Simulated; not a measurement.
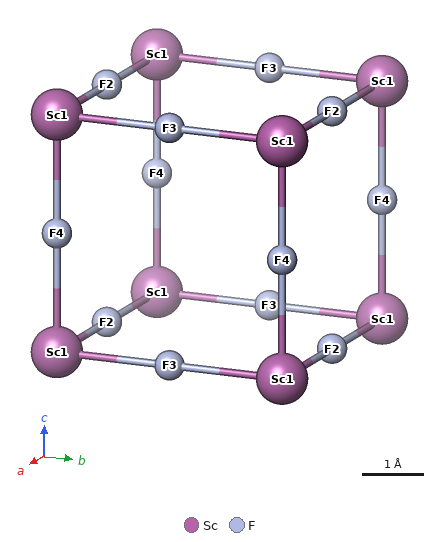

*The structure (ball-and-stick view of the cell of the calculation, seen slightly off an axis; atoms are numbered from 1 in the order of the input).*

## ScF3: band-structure calculation

System: ScF3 (Pm-3m, 4 atoms in the cell).
Method: DFT PBE, scalar-relativistic, plane waves, PAW, no spin polarisation.

The structure comes from a database or a generator, so it may or may not be a known phase. Figures and captions count atoms from 1; the log counts them from 0 in places.

Output:
```
scf.n_extra_bands = 10 over 16 filled bands (N_el = 32.0): the run solves 26 bands
Engine: dft, x86_64-unknown-linux-gnu
Pseudopotentials: kind: paw
Pseudopotential: Sc, paw, valence charge 11, recommended cutoff 420 eV (normal), Sc.paw
Pseudopotential: F, paw, valence charge 7, recommended cutoff 420 eV (normal), F.paw
Functional definition: PBE
  parameter kappa = 0.804
  parameter beta = 0.06672455060314922
  exchange = pbe_x(kappa = kappa, mu = beta*pi^2/3)
  correlation = pbe_c(beta = beta)
Crystal: 4 atoms, lattice volume = 67.046 Å³
Basis set: ecut = 420 eV, 1357 PW (Γ), exchange–correlation on 60×60×60 points (8 copies of the dense FFT grid, shifted against one another)
Bands: 26, of which v1, the nominal top of the filled ones, is band 16 counted from 1 (15 counted from 0)
Symmetry: 48 space group operations
Space group: Pm-3m (ITA 221), of the structure as read, at distance tolerance 4.1e-5 Å
k-points: 20 of 216
Non-local potential: Sc, projectors of the file, l = 0: 3, l = 1: 2, l = 2: 3, l = 3: 1
Non-local potential: F, projectors of the file, l = 0: 2, l = 1: 2, l = 2: 1
PAW form: soft (Blöchl's): semilocal exchange-correlation on the pseudo side does not see the compensation charge
PAW one-centre angular grid: Sc, 590 points (default); XC on 64 Gauss nodes
PAW one-centre angular grid: F, 110 points (default); XC on 64 Gauss nodes
Initial density: superposition of atomic densities (neutral atoms: chi_scale 0, normalization atom), corrected by the library's trained network
Initial wavefunctions: pseudopotential atomic-orbital guess
Functional: x = pbe(κ = 0.804, μ = 0.2195149727645171), c = pbe(β = 0.06672455060314922)
SCF iter   1: F=—  HF=-4568.460939 eV  |F-HF|=—  |Δ(HF+E_count)|=         —  Δρ=5.17e-4  dr2=5.59e-5  ethr=1.77e-3  ⟨swp⟩=6.3  Hψ=2198  notcnv=0  defer=1
preconditioner: auto → Resta (q_TF=auto, 2.412 Å⁻¹)  ε∞=2.4  [insulator: Δε(μ)=6.149 eV  Ē_g=20.667 eV  σ=0.020 eV  W_gap=1.00  n_scr=18 (ndim 8)  ℏωp=24.8 eV  f_vac=0.300  D(μ)=0.00/eV (n_scr^D=0)  ε∞_Penn≈2.4]
SCF iter   2: F=—  HF=-4568.463047 eV  |F-HF|=—  |Δ(HF+E_count)|=   2.11e-3  Δρ=3.53e-4  dr2=3.04e-5  ethr=1.75e-7  ⟨swp⟩=2.4  Hψ=1190  notcnv=0  defer=51
SCF iter   3: F=—  HF=-4568.463111 eV  |F-HF|=—  |Δ(HF+E_count)|=   6.40e-5  Δρ=1.63e-4  dr2=8.21e-6  ethr=9.50e-8  ⟨swp⟩=2.1  Hψ=623  notcnv=0  defer=51
SCF iter   4: F=—  HF=-4568.463147 eV  |F-HF|=—  |Δ(HF+E_count)|=   3.52e-5  Δρ=3.88e-5  dr2=6.19e-7  ethr=2.56e-8  ⟨swp⟩=2.2  Hψ=675  notcnv=0  defer=51
SCF iter   5: F=—  HF=-4568.463148 eV  |F-HF|=—  |Δ(HF+E_count)|=   9.80e-7  Δρ=2.59e-5  dr2=2.11e-7  ethr=1.93e-9  ⟨swp⟩=2.5  Hψ=701  notcnv=0  defer=51
SCF iter   6: F=-4568.463148 eV  HF=-4568.463148 eV  |F-HF|=2.44e-9  |Δ(HF+E_count)|=   2.16e-8  Δρ=3.27e-6  dr2=3.46e-9  ethr=3.13e-10  ⟨swp⟩=10.3  Hψ=2763  notcnv=0
SCF 1 converged in 6 iterations: F = -4568.463148 eV  dr2 = 3.46e-9
  greatest PAW one-centre occupation: 0.998 electrons in one spin orbital (limit 2), on the Sc atom at site 0 (counted from 0), in its partial waves of l = 0
NSCF: frozen V_eff on 86 k-points
NSCF: frozen V_eff on 35 k-points
SCF converged after 6 iterations
Free energy (F): -4568.463148 eV
Harris-Foulkes:  -4568.463148 eV  (|F-HF|=2.44e-9)
Internal energy: -4568.463148 eV  (E = F + TS)
E sigma→0 (E₀):  -4568.463148 eV
Fermi energy:    2.570911 eV
--- Per-component energies (eV) ---
  E_band       = -399.109302
  E_kinetic    = 880.798221
  E_local      = -3404.256191  (includes V_loc(G=0)·N_el)
  E_nonlocal   = 296.673741
  E_hartree    = 1287.987879
  E_xc         = -344.905957
  E_vxc        = -437.393835  (∫ρ·V_xc dr)
  E_paw        = -1555.066955  (= ΣΔE_a)
  E_vpaw       = -310.911662  (= ΣTr[D̂ρ^β])
  E_aug_tail   = 0.006347  (compensation charges beyond the density's cutoff)
  E_ewald      = -1729.700231
  E_smearing   = -0.000000  (= −TS)
  E_closure    = 0.000000  (closes the sum)
  Σ components = -4568.463148   (vs F -4568.463148, Δ=0.00e0)
--- Forces (eV/Å), atoms counted from 1 ---
  atom   1  Sc    -0.00000000    -0.00000000    -0.00000000
  atom   2  F     -0.00000000    -0.00000000     0.00000000
  atom   3  F      0.00000000    -0.00000000     0.00000000
  atom   4  F      0.00000000    -0.00000000    -0.00000000
  max |Σ_I F_I| component: 2.84e-29 eV/Å
--- Stress (GPa, compression-positive) ---
        0.038168      -0.000000       0.000000
       -0.000000       0.038168       0.000000
        0.000000      -0.000000       0.038168
  P = ⅓ Tr σ = 0.0382 GPa (0.382 kbar)
--- Band table (eV; the first three rows and the last of 20) ---
  k-point 0: bands = ["-46.6839", "-25.3159", "-25.3159", "-25.3159", "-20.4829", "-20.2284", "-20.2284", "-2.2098", "-2.2098", "-2.2098", "-1.0428", "-1.0428", "-1.0428", "-1.0186", "-1.0186", "-1.0186", "5.6442", "5.6442", "5.6442", "7.1338", "7.1338", "7.3151", "15.5585", "15.5585", "16.2945", "16.2945"]
  k-point 1: bands = ["-46.6830", "-25.4110", "-25.3150", "-25.3150", "-20.4321", "-20.2273", "-20.0901", "-2.4808", "-2.1780", "-2.1780", "-1.2659", "-1.1559", "-1.1559", "-1.0702", "-1.0252", "-1.0252", "5.6528", "5.8468", "5.8468", "7.1401", "7.4719", "7.7786", "13.9422", "15.8164", "16.3986", "16.3986"]
  k-point 2: bands = ["-46.6812", "-25.5862", "-25.3133", "-25.3133", "-20.3998", "-20.2251", "-19.7521", "-3.1212", "-2.0900", "-2.0900", "-1.5582", "-1.4129", "-1.4129", "-1.1255", "-1.0213", "-1.0213", "5.6698", "6.2494", "6.2494", "7.1522", "8.0435", "8.9097", "12.1313", "16.4062", "16.7567", "16.7567"]
  k-point 19: bands = ["-46.6730", "-25.6588", "-25.6588", "-25.6588", "-19.5676", "-19.5676", "-19.5676", "-3.5270", "-3.3882", "-3.3882", "-2.6012", "-2.6012", "-2.6012", "-0.5024", "-0.5024", "-0.5024", "7.0983", "7.0983", "7.0983", "9.8057", "9.8057", "11.3760", "14.4501", "14.4501", "14.4501", "14.6563"]
--- Löwdin populations: 4 sites ---
  site symbol       q [e]
     0     Sc      9.5180
     1      F      7.4710
     2      F      7.4710
     3      F      7.4710
  spilling = 0.002158 (of n_electrons = 32.000000)
--- Bader charges: 4 sites ---
  site symbol  charge [e]  shift [e]
     0     Sc      2.2321     0.0014
     1      F     -0.7440     0.0005
     2      F     -0.7440     0.0005
     3      F     -0.7440     0.0005
  estimated error of the sums over rays = 3.5e-4 e
```

File bader_charges.tsv:
```
# site	symbol	x_ang	y_ang	z_ang	partial_charge_e	electrons	volume_ang3	relative_density_drop	shared_charge_e	partial_wave_shift_e
# quadrature_error_electrons = 3.5e-4
0	Sc	0.0000	0.0000	0.0000	2.23209	18.76791	8.39	-	2.23209	0.00138
1	F	2.0312	0.0000	0.0000	-0.74403	9.74403	17.11	-	-0.74403	0.00046
2	F	0.0000	2.0312	0.0000	-0.74403	9.74403	17.11	-	-0.74403	0.00046
3	F	0.0000	0.0000	2.0312	-0.74403	9.74403	17.11	-	-0.74403	0.00046
```

File populations.tsv:
```
# site	symbol	l	j	q
# orbitals = lowdin
# n_electrons = 32.000000
# spilling = 0.002158
0	Sc	0_3S	-	1.985695
0	Sc	0_4S	-	0.279608
0	Sc	1_3P	-	5.991738
0	Sc	2_3D	-	1.260928
1	F	0_2S	-	1.875664
1	F	1_2P	-	5.595323
2	F	0_2S	-	1.875664
2	F	1_2P	-	5.595323
3	F	0_2S	-	1.875664
3	F	1_2P	-	5.595323
```

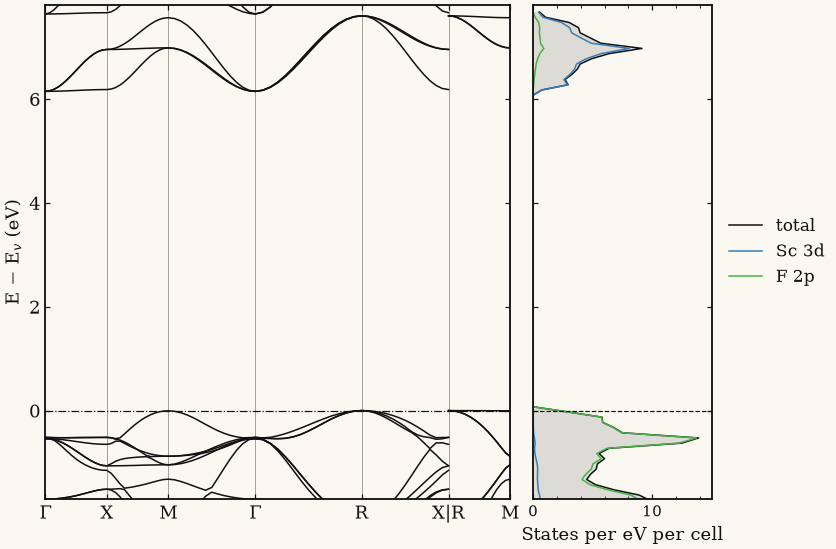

*Band structure along Γ–X–M–Γ–R–X|R–M and density of states (projected on Löwdin-orthogonalised atomic shells), with energies from the valence-band top.*

There is a gap of 6.15 eV on this path, indirect, from R to Γ.

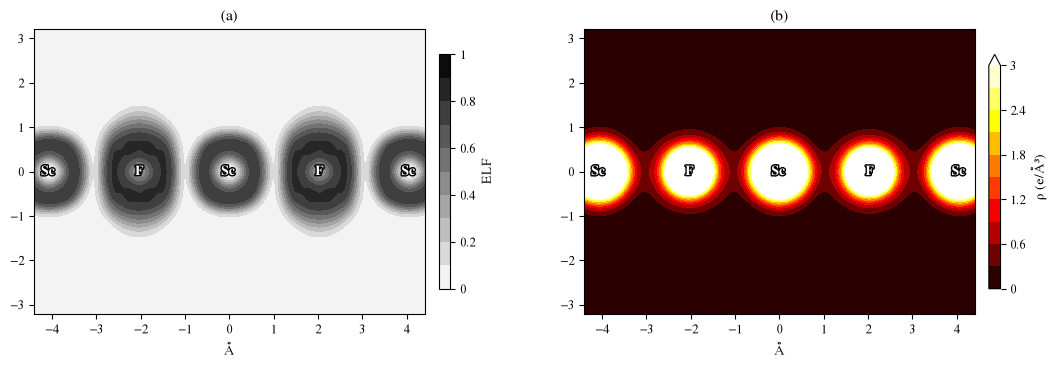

*(a) electron localisation function; (b) valence electron density on the (011) plane of the conventional cell.*

The section cuts through Sc and F sites. Sc–F (2.03 Å): the density is about 0.51 e/Å³ at the midpoint; the ELF peaks at about 0.80 in the valence shell of F, 0.6 Å from its nucleus, and drops to about 0.10 between the two atoms. The density dies away to nearly zero in the voids. The strong features right at Sc lie inside the PAW spheres (semicore, d or f shells) and say nothing about bonding. The fields are those of the smooth PAW valence density.

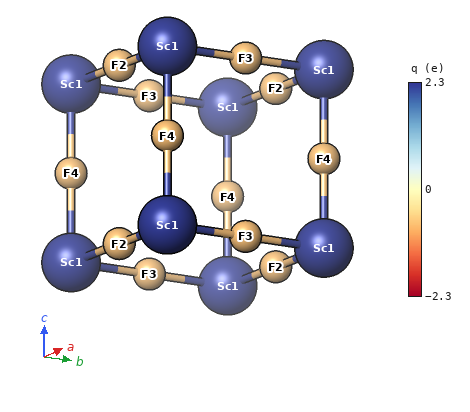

*Bader charges, as the colour of each atom (ball-and-stick view of the cell of the calculation, seen at an oblique angle; atoms are numbered from 1 in the order of the input).*

By element: Sc +2.23 and F −0.74 e.

This output came from the following input.

Input file:
```yaml
crystal:
  lattice:
    - [4.062476771, 0.0, 0.0]
    - [0.0, 4.062476771, 0.0]
    - [0.0, 0.0, 4.062476771]
  atoms:
    - { symbol: Sc, position: [0.0, 0.0, 0.0] }
    - { symbol: F, position: [0.5, 0.0, 0.0] }
    - { symbol: F, position: [0.0, 0.5, 0.0] }
    - { symbol: F, position: [0.0, 0.0, 0.5] }
basis:
  ecutwfc: 420
kpoints:
  mp_grid: { grid: [6, 6, 6] }
  band_path:
    path:
      - [[0.0, 0.0, 0.0], [0.0, 0.5, 0.0], [0.5, 0.5, 0.0], [0.0, 0.0, 0.0], [0.5, 0.5, 0.5], [0.0, 0.5, 0.0]]
      - [[0.5, 0.5, 0.5], [0.5, 0.5, 0.0]]
    npoints: 14
hamiltonian:
  xc: pbe
scf:
  occupations: { method: gaussian, width: 0.02 }
  n_extra_bands: 10
output:
  forces: true
  stress: true
  eigenvalues: true
  populations: true
  dos: { projected: true, de: 0.02, nscf_kmesh: { grid: [9, 9, 9] } }
  bader: true
  write_density: true
  write_potential: true
  elf: true
  volumetric_format: npy
```

Launch command:
```bash
dft run input.yaml --threads 1 --pin off --max-ram 2560MiB --backend cpu --events-out ev --progress --plain --runs-dir out
```

Key numbers:

```tsv
quantity	value
outcome	converged
space group (tolerance 0.01 Å)	Pm-3m (221)
electrons treated	32
free energy	−4568.4631 eV
Fermi energy	2.571 eV
gap on the k-point mesh	6.15 eV
gap on the band path	6.15 eV
pressure	0.04 GPa
largest force (length of the vector)	under 0.001 eV/Å
hardware	1 thread of AMD EPYC (Zen 3), 32 GiB of memory available, shared host
wall time	25 s
peak memory	0.41 GiB
```
